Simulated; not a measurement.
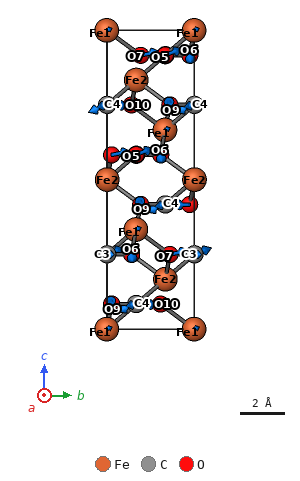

A relaxation of a crystal of FeCO₃ (set up in R-3c). The starting structure is drawn; blue arrows show the displacements (the part carried along by the change of the cell is left out), 20 times their true length.

Style: ball-and-stick. Shown: the conventional cell (3 times the calculation's cell), along the a axis. Lengths and directions refer to the drawn axes.

The start goes back to a measured structure.

These are results of an electronic-structure code, DFT, PAW plane waves, PBE, not measurements. Settings: plane-wave cutoff 420 eV; k-point mesh 5 × 5 × 5; occupations fermi dirac; smearing width 0.0115 eV; collinear spin; cell and atoms relaxed; at most 60 steps.

Question: Atoms of which element are displaced furthest, and by how much?

Answer: Oxygen: up to 0.055 Å, against 0.030 Å for carbon.

Question: What happened in the run?

Answer: After 16 accepted moves (20 points after the start) the energy has fallen by 126 meV per atom. The largest force component goes from 0.87 to 0.0021 eV/Å. Pressure: 24.03 GPa at the start and −0.01 GPa at the end. The line search rejected the trial step at point 14 of the run, counted from 0. The SCF was repeated 3 times at an unchanged geometry on a basis and grid sized afresh for the cell, which shifted the energy by 20.5 meV per atom at most. An O atom moves most relative to the cell: 0.055 Å roughly along [1 1 0]. Largest moves by element: O 0.055 Å, C 0.030 Å, Fe 0.015 Å. The drawn cell changes as follows: a = b 4.595 → 4.744 Å (+3.3 %), c 13.613 → 15.486 Å (+13.8 %), α 90.0° → 90.8°, β 90.0° → 89.2°, γ 120.0° → 121.1°; the volume changes by +19.9 %. Some distances before and after: Fe–O 2.002 → 2.185 Å, Fe–O 2.029 → 2.185 Å, Fe–O 2.000 → 2.101 Å, Fe–O 2.025 → 2.101 Å. Bond angles that change, for instance: O–Fe–O 88.1° → 93.1°, O–Fe–O 91.4° → 86.9°, O–Fe–O 89.1° → 93.1°. The space group (tolerance 0.01 Å) goes from P1 (No. 1) to C2/c (No. 15). The program noted that the start was displaced slightly to test its symmetry. The run took 14 min on 2 threads of Intel(R) Xeon(R) Platinum 8488C (Sapphire Rapids) (shared host), peak memory 0.88 GiB.
